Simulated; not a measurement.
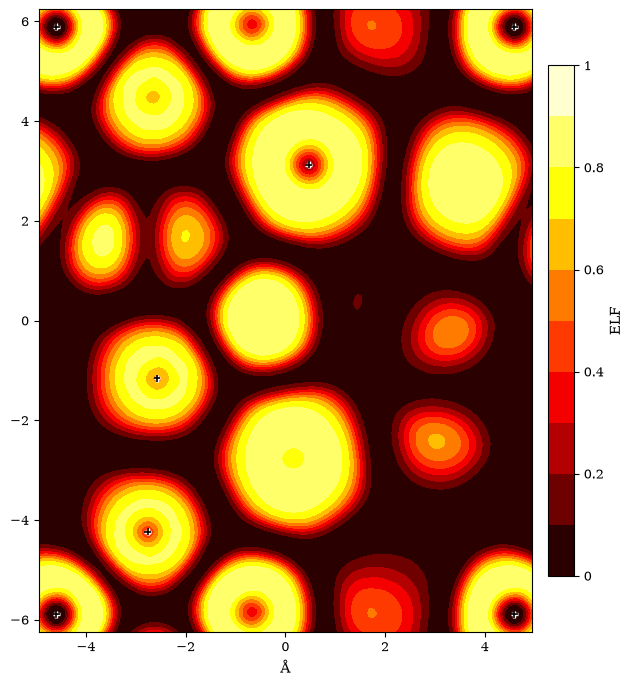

The ELF on a plane through atoms (crosses mark nuclei in the plane).

Method: DFT PBE, scalar-relativistic, plane waves, PAW.

Candidates:
A. SiC, a = 3.05 Å, b = 3.05 Å, c = 5.07 Å, α = 90.00°, β = 90.00°, γ = 120.00°. Space group P6₃mc; changed on purpose from its base cell (strain -0.0150 x Voigt [1, 1, 0, 0, 0, 0], atoms carried along); computed pressure about 7 GPa in this cell.
B. Sr₇Cl₈F₈ (cell with a defect), a = 8.33 Å, b = 8.33 Å, c = 9.19 Å, α = 116.96°, β = 116.96°, γ = 90.00°. 
C. CsO₂, a = 4.55 Å, b = 4.55 Å, c = 7.50 Å, α = 90.00°, β = 90.00°, γ = 90.00°. Space group I4/mmm; changed on purpose from its base cell (volume × 1.06, shape and atoms relaxed); computed without spin polarisation.

> Which candidate gave the map?

Candidate B: Sr₇Cl₈F₈ on the (110) plane of the calculation cell, which holds Sr, Cl and F.

Cost: 3 timed runs behind this (inputs of 3 to 23 atoms) needed 5.1 s to 7.3 min of wall time each, on 1 to 4 threads of Intel Xeon Platinum 8259CL (Skylake/Cascade Lake), where recorded. Some hosts were shared with other jobs. The program was a development build.
